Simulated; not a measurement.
## Geometry relaxation of CdTe

The run: geometry relaxation of CdTe (P3₁21, 6 atoms in the cell). Method and program: DFT r2SCAN, scalar-relativistic, plane waves, PAW.

The structure derives from a Materials Project entry. The run did not end well. It belongs to a series of runs on one base structure; here: dispersion relaxed: r2SCAN, none. Figures and captions count atoms from 1; the log counts them from 0 in places.

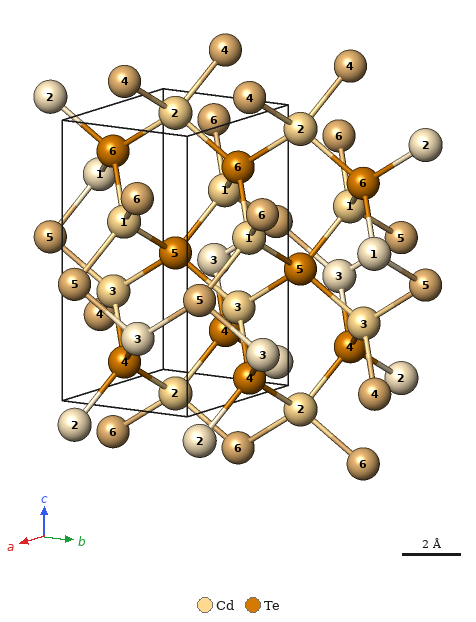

*The structure as given in the input (ball-and-stick view of the cell of the calculation, repeated 1 × 2 × 1, seen at an oblique angle; neighbours outside the cell are drawn fainter; atoms are numbered from 1 in the order of the input).*

Near neighbours in the crystal (not all of them lie inside the picture): Cd has 4 Te at 2.89 to 2.91 Å; Te has 4 Cd at 2.89 to 2.91 Å.

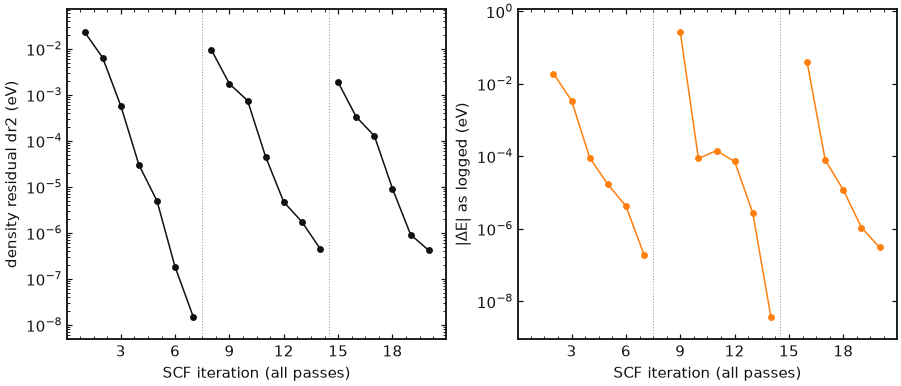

*Convergence of the self-consistent field: density residual dr2 and size of the energy change against the SCF iteration. The dotted lines part the SCF passes of the relaxation: geometry steps, rejected trials and re-solves on a re-selected basis.*

The passes take 7, 7 and 6 iterations.

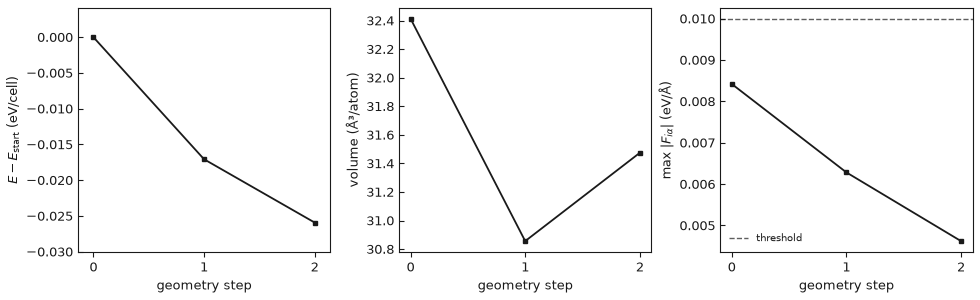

*Progress of the relaxation, step by step (the first geometry is step 0 here and step 1 in the log).*

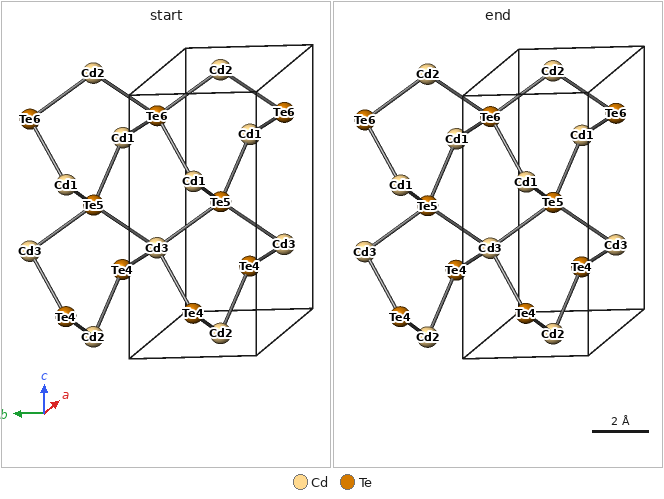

*Before (left) and after (right) the relaxation, at one scale (ball-and-stick view of the cell of the calculation, repeated 1 × 2 × 1, seen at an oblique angle).*

The run was cut off at its time limit before it had confirmed the relaxation, so the last structure need not be the relaxed one. The atoms keep their places relative to the cell (all moves are under 0.005 Å). The drawn cell changes as follows: a = b 4.625 → 4.564 Å (−1.3 %), c 10.500 → 10.470 Å (−0.3 %); the volume changes by −2.9 %. Among the contacts that change: Cd1–Te5 2.907 → 2.879 Å. The space group stays P3_121 (No. 152). Over 2 geometry steps the energy falls by 25.9 meV per cell of the calculation. The largest force component goes from 0.0084 to 0.0046 eV/Å. The pressure goes from −1.26 to −0.04 GPa. (Atoms are counted from 1 in the order of the input.)

The input and output of the run follow.

**Input**
```yaml
crystal:
  lattice:
    - [4.6246684451, 0.0, 0.0]
    - [-2.3123342226, 4.0050803575, 0.0]
    - [0.0, 0.0, 10.499976]
  atoms:
    - { symbol: Cd, position: [0.0, 0.493627, 0.6666666667] }
    - { symbol: Cd, position: [0.506373, 0.506373, 0.0] }
    - { symbol: Cd, position: [0.493627, 0.0, 0.3333333333] }
    - { symbol: Te, position: [0.0, 0.497123, 0.1666666667] }
    - { symbol: Te, position: [0.502877, 0.502877, 0.5] }
    - { symbol: Te, position: [0.497123, 0.0, 0.8333333333] }
basis:
  ecutwfc: 500
kpoints:
  mp_grid: { grid: [12, 12, 4] }
hamiltonian:
  xc: r2scan
scf:
  occupations: { method: gaussian, width: 0.1 }
output:
  forces: true
  stress: true
  eigenvalues: true
  write_density: true
  write_potential: true
  elf: true
  volumetric_format: npy
relax:
  adjacent_minimum: "off"
  f_tol: 0.01
  max_steps: 60
  cell: { stress_tol: 0.05 }
```

Run as:
```bash
dft run input.yaml --threads 1 --pin off --max-ram 2560MiB --backend cpu --events-out ev --progress --plain --runs-dir out
```

**Output**
```
Engine: dft, x86_64-unknown-linux-gnu
Pseudopotentials: kind: paw
Pseudopotential: Cd, paw, valence charge 20, recommended cutoff 500 eV (meta_gga), Cd.paw
Pseudopotential: Te, paw, valence charge 16, recommended cutoff 500 eV (meta_gga), Te.paw
Functional definition: r2SCAN
  parameter k0 = 0.174
  parameter k1 = 0.065
  parameter a1 = 4.9479
  exchange = r2scan_x(k0 = k0, k1 = k1, a1 = a1)
  correlation = r2scan_c
Crystal: 6 atoms, lattice volume = 194.482 Å³
Basis set: ecut = 500 eV, 4965 PW (Γ), exchange–correlation on 144×144×320 points (64 copies of the dense FFT grid, shifted against one another)
Bands: 65, of which v1, the nominal top of the filled ones, is band 54 counted from 1 (53 counted from 0)
Symmetry: 6 space group operations
Space group: P3121 (ITA 152), of the structure as read, at distance tolerance 5.8e-5 Å
k-points: 69 of 576 (time reversal used)
Non-local potential: Cd, projectors of the file, l = 0: 3, l = 1: 2, l = 2: 2, l = 3: 1
Non-local potential: Te, projectors of the file, l = 0: 2, l = 1: 2, l = 2: 2, l = 3: 2
PAW form: soft (Blöchl's): semilocal exchange-correlation on the pseudo side does not see the compensation charge
PAW frozen core: Cd, regenerated for the run's functional (the file was generated under x = pbe(κ = 0.804, μ = 0.2195149727645171), c = pbe(β = 0.06672455060314922))
PAW frozen core: Te, regenerated for the run's functional (the file was generated under x = pbe(κ = 0.804, μ = 0.2195149727645171), c = pbe(β = 0.06672455060314922))
PAW one-centre angular grid: Cd, 590 points (default); XC on 160 Gauss nodes
PAW one-centre angular grid: Te, 590 points (default); XC on 160 Gauss nodes
Initial density: superposition of atomic densities (neutral atoms: chi_scale 0, normalization atom), corrected by the library's trained network
Initial wavefunctions: pseudopotential atomic-orbital guess
Functional: x = r2scan, c = r2scan; τ floored in thin density (d = 2e-4 eV/Å³)
SCF iter   1: F=—  HF=-45791.793194 eV  |F-HF|=—  |Δ(HF+E_count)|=         —  Δρ=4.71e-3  dr2=2.32e-2  dr2_τ=3.14e-2  ethr=1.77e-3  ⟨swp⟩=7.8  Hψ=17782  notcnv=0  defer=57
preconditioner: auto → Resta (q_TF=auto, 2.474 Å⁻¹)  ε∞=3.8  [insulator: Δε(μ)=0.480 eV  Ē_g=11.637 eV  σ=0.100 eV  W_gap=1.00  n_scr=50 (ndim 8)  ℏωp=19.6 eV  f_vac=0.062  D(μ)=0.00/eV (n_scr^D=0)  ε∞_Penn≈3.8]
SCF iter   2: F=—  HF=-45791.812165 eV  |F-HF|=—  |Δ(HF+E_count)|=   1.90e-2  Δρ=2.62e-3  dr2=6.42e-3  dr2_τ=1.20e-3  ethr=2.15e-5  ⟨swp⟩=2.0  Hψ=7045  notcnv=0  defer=89
SCF iter   3: F=—  HF=-45791.815552 eV  |F-HF|=—  |Δ(HF+E_count)|=   3.39e-3  Δρ=4.89e-4  dr2=5.79e-4  dr2_τ=1.00e-5  ethr=5.94e-6  ⟨swp⟩=2.4  Hψ=6932  notcnv=0  defer=89
SCF iter   4: F=—  HF=-45791.815642 eV  |F-HF|=—  |Δ(HF+E_count)|=   9.05e-5  Δρ=1.21e-4  dr2=3.02e-5  dr2_τ=1.19e-6  ethr=5.36e-7  ⟨swp⟩=2.0  Hψ=6036  notcnv=0  defer=89
SCF iter   5: F=—  HF=-45791.815626 eV  |F-HF|=—  |Δ(HF+E_count)|=   1.68e-5  Δρ=4.72e-5  dr2=4.94e-6  dr2_τ=1.48e-7  ethr=2.79e-8  ⟨swp⟩=2.0  Hψ=7071  notcnv=0  defer=89
SCF iter   6: F=—  HF=-45791.815630 eV  |F-HF|=—  |Δ(HF+E_count)|=   4.19e-6  Δρ=8.72e-6  dr2=1.81e-7  dr2_τ=2.78e-9  ethr=4.58e-9  ⟨swp⟩=2.0  Hψ=6037  notcnv=0  defer=89
SCF iter   7: F=-45791.815630 eV  HF=-45791.815630 eV  |F-HF|=3.65e-9  |Δ(HF+E_count)|=   1.94e-7  Δρ=2.65e-6  dr2=1.51e-8  dr2_τ=7.03e-10  ethr=9.26e-11  ⟨swp⟩=15.0  Hψ=31553  notcnv=0
SCF 1 converged in 7 iterations: F = -45791.815630 eV  dr2 = 1.51e-8
  greatest PAW one-centre occupation: 1.001 electrons in one spin orbital (limit 2), on the Cd atom at site 2 (counted from 0), in its partial waves of l = 1
relax step   1: F+E_penalty+E_count = -45791.81563008 eV  Δ(F+E_penalty+E_count) = +0.000e0 eV  max|allowed force component| = 8.421e-3 eV/Å  Δτ_max = 0.0000 Å  P = -1.262 GPa  Ω = 194.482 Å³  (7 SCF iters, dr2 threshold 1.00e-7 eV, accepted)
Crystal: 6 atoms, lattice volume = 185.136 Å³
Basis set: ecut = 500 eV, 4675 PW (Γ), exchange–correlation on 144×144×320 points (64 copies of the dense FFT grid, shifted against one another)
Initial density: handed on by an earlier stage of this run
Initial wavefunctions: those handed on with the density
iter 1 solved again at ethr=8.15e-6 eV; its pass at ethr=3.10e-3 eV (dr2=8.81e-3 eV) is discarded
SCF iter   1: F=—  HF=-45791.565656 eV  |F-HF|=—  |Δ(HF+E_count)|=         —  Δρ=2.11e-3  dr2=9.51e-3  dr2_τ=1.97e-1  ethr=8.15e-6  ⟨swp⟩=2.0  Hψ=21369  notcnv=0
preconditioner: auto → Resta (q_TF=auto, 2.494 Å⁻¹)  ε∞=3.9  [insulator: Δε(μ)=0.530 eV  Ē_g=11.818 eV  σ=0.100 eV  W_gap=1.00  n_scr=50 (ndim 8)  ℏωp=20.1 eV  f_vac=0.036  D(μ)=0.00/eV (n_scr^D=0)  ε∞_Penn≈3.9]
SCF iter   2: F=—  HF=-45791.832540 eV  |F-HF|=—  |Δ(HF+E_count)|=   2.67e-1  Δρ=9.07e-4  dr2=1.73e-3  dr2_τ=1.77e-4  ethr=8.15e-6  ⟨swp⟩=3.0  Hψ=9349  notcnv=0
SCF iter   3: F=—  HF=-45791.832626 eV  |F-HF|=—  |Δ(HF+E_count)|=   8.66e-5  Δρ=5.75e-4  dr2=7.49e-4  dr2_τ=1.84e-5  ethr=1.60e-6  ⟨swp⟩=2.4  Hψ=8000  notcnv=0
SCF iter   4: F=—  HF=-45791.832768 eV  |F-HF|=—  |Δ(HF+E_count)|=   1.42e-4  Δρ=1.43e-4  dr2=4.47e-5  dr2_τ=2.45e-6  ethr=6.94e-7  ⟨swp⟩=2.0  Hψ=6341  notcnv=0
SCF iter   5: F=—  HF=-45791.832696 eV  |F-HF|=—  |Δ(HF+E_count)|=   7.17e-5  Δρ=5.45e-5  dr2=4.67e-6  dr2_τ=1.54e-7  ethr=4.14e-8  ⟨swp⟩=2.0  Hψ=7997  notcnv=0
SCF iter   6: F=—  HF=-45791.832699 eV  |F-HF|=—  |Δ(HF+E_count)|=   2.73e-6  Δρ=2.67e-5  dr2=1.74e-6  dr2_τ=2.54e-8  ethr=4.33e-9  ⟨swp⟩=2.0  Hψ=5085  notcnv=0
SCF iter   7: F=-45791.832699 eV  HF=-45791.832699 eV  |F-HF|=1.27e-7  |Δ(HF+E_count)|=   3.76e-9  Δρ=1.53e-5  dr2=4.55e-7  dr2_τ=3.41e-9  ethr=5.56e-10  ⟨swp⟩=9.0  Hψ=30911  notcnv=0
SCF 2 converged in 7 iterations: F = -45791.832699 eV  dr2 = 4.55e-7
  greatest PAW one-centre occupation: 1.001 electrons in one spin orbital (limit 2), on the Cd atom at site 1 (counted from 0), in its partial waves of l = 1
relax step   2: F+E_penalty+E_count = -45791.83269906 eV  Δ(F+E_penalty+E_count) = -1.707e-2 eV  max|allowed force component| = 6.283e-3 eV/Å  Δτ_max = 0.0021 Å  P = +0.903 GPa  Ω = 185.136 Å³  energy of the carried Pulay correction = +2.382e-3 eV  (7 SCF iters, dr2 threshold 6.00e-7 eV, accepted)
Crystal: 6 atoms, lattice volume = 188.847 Å³
Basis set: ecut = 500 eV, 4773 PW (Γ), exchange–correlation on 144×144×320 points (64 copies of the dense FFT grid, shifted against one another)
iter 1 solved again at ethr=1.57e-6 eV; its pass at ethr=3.10e-3 eV (dr2=1.69e-3 eV) is discarded
SCF iter   1: F=—  HF=-45791.802107 eV  |F-HF|=—  |Δ(HF+E_count)|=         —  Δρ=9.61e-4  dr2=1.87e-3  dr2_τ=3.30e-2  ethr=1.57e-6  ⟨swp⟩=2.0  Hψ=21692  notcnv=0
preconditioner: auto → Resta (q_TF=auto, 2.486 Å⁻¹)  ε∞=3.9  [insulator: Δε(μ)=0.644 eV  Ē_g=11.713 eV  σ=0.100 eV  W_gap=1.00  n_scr=50 (ndim 8)  ℏωp=19.9 eV  f_vac=0.059  D(μ)=0.00/eV (n_scr^D=0)  ε∞_Penn≈3.9]
SCF iter   2: F=—  HF=-45791.841619 eV  |F-HF|=—  |Δ(HF+E_count)|=   3.95e-2  Δρ=4.07e-4  dr2=3.30e-4  dr2_τ=3.03e-5  ethr=1.57e-6  ⟨swp⟩=3.0  Hψ=8508  notcnv=0
SCF iter   3: F=—  HF=-45791.841541 eV  |F-HF|=—  |Δ(HF+E_count)|=   7.88e-5  Δρ=2.34e-4  dr2=1.28e-4  dr2_τ=2.24e-6  ethr=3.05e-7  ⟨swp⟩=2.7  Hψ=8112  notcnv=0
SCF iter   4: F=—  HF=-45791.841552 eV  |F-HF|=—  |Δ(HF+E_count)|=   1.17e-5  Δρ=6.17e-5  dr2=9.13e-6  dr2_τ=3.52e-7  ethr=1.19e-7  ⟨swp⟩=2.0  Hψ=6348  notcnv=0
SCF iter   5: F=—  HF=-45791.841553 eV  |F-HF|=—  |Δ(HF+E_count)|=   1.08e-6  Δρ=2.38e-5  dr2=9.17e-7  dr2_τ=2.24e-8  ethr=8.45e-9  ⟨swp⟩=2.0  Hψ=6348  notcnv=0
SCF iter   6: F=-45791.841554 eV  HF=-45791.841554 eV  |F-HF|=1.18e-7  |Δ(HF+E_count)|=   3.06e-7  Δρ=1.37e-5  dr2=4.16e-7  dr2_τ=4.39e-9  ethr=5.56e-10  ⟨swp⟩=11.2  Hψ=30422  notcnv=0
SCF 3 converged in 6 iterations: F = -45791.841554 eV  dr2 = 4.16e-7
relax step   3: F+E_penalty+E_count = -45791.84155356 eV  Δ(F+E_penalty+E_count) = -8.854e-3 eV  max|allowed force component| = 4.622e-3 eV/Å  Δτ_max = 0.0016 Å  P = -0.044 GPa  Ω = 188.847 Å³  energy of the carried Pulay correction = +1.421e-3 eV  (6 SCF iters, dr2 threshold 6.00e-7 eV, accepted)
Initial wavefunctions: pseudopotential atomic-orbital guess (no wavefunctions were taken with the density)
```

**Trajectory as extended XYZ (Å, eV, eV/Å), 3 frames, from step=1 to step=3**
```
6
Lattice="4.6247 0.0000 0.0000 -2.3123 4.0051 0.0000 0.0000 0.0000 10.5000" Properties=species:S:1:pos:R:3:forces:R:3 step=1 energy=-45791.81563 pressure_GPa=-1.26
Cd   -1.1414    1.9770    7.0000   -0.0021   0.0036   0.0000
Cd    1.1709    2.0281    0.0000   -0.0021  -0.0036   0.0000
Cd    2.2829    0.0000    3.5000    0.0041   0.0000   0.0000
Te   -1.1495    1.9910    1.7500   -0.0042   0.0073   0.0000
Te    1.1628    2.0141    5.2500   -0.0042  -0.0073   0.0000
Te    2.2990    0.0000    8.7500    0.0084   0.0000   0.0000
6
Lattice="4.5349 0.0000 0.0000 -2.2675 3.9274 0.0000 0.0000 0.0000 10.3949" Properties=species:S:1:pos:R:3:forces:R:3 step=2 energy=-45791.83270 pressure_GPa=0.90
Cd   -1.1203    1.9404    6.9300   -0.0026   0.0044   0.0000
Cd    1.1472    1.9870    0.0000   -0.0026  -0.0044   0.0000
Cd    2.2405    0.0000    3.4650    0.0051   0.0000   0.0000
Te   -1.1282    1.9542    1.7325    0.0031  -0.0054   0.0000
Te    1.1392    1.9732    5.1975    0.0031   0.0054   0.0000
Te    2.2565    0.0000    8.6624   -0.0063   0.0000   0.0000
6
Lattice="4.5637 0.0000 0.0000 -2.2819 3.9523 0.0000 0.0000 0.0000 10.4698" Properties=species:S:1:pos:R:3:forces:R:3 step=3 energy=-45791.84155 pressure_GPa=-0.04
Cd   -1.1282    1.9540    6.9799   -0.0023   0.0040   0.0000
Cd    1.1537    1.9983    0.0000   -0.0023  -0.0040   0.0000
Cd    2.2563    0.0000    3.4899    0.0046   0.0000   0.0000
Te   -1.1357    1.9670    1.7450    0.0007  -0.0013   0.0000
Te    1.1462    1.9853    5.2349    0.0007   0.0013   0.0000
Te    2.2713    0.0000    8.7248   -0.0014   0.0000   0.0000
```

**Outcome**

| quantity | value |
| --- | --- |
| outcome | stopped at the time limit |
| space group (tolerance 0.01 Å) | P3₁21 (152) |
| final cell | a = 4.564 Å, b = 4.564 Å, c = 10.470 Å, α = 90.00°, β = 90.00°, γ = 120.00° |
| hardware | 1 thread of Intel Xeon @ 2.50GHz (Skylake/Cascade Lake), 189 GiB of memory available, shared host |
| wall time | 13 min |
| peak memory | 1.3 GiB |

The run was cut off by its time limit, so the output is incomplete.
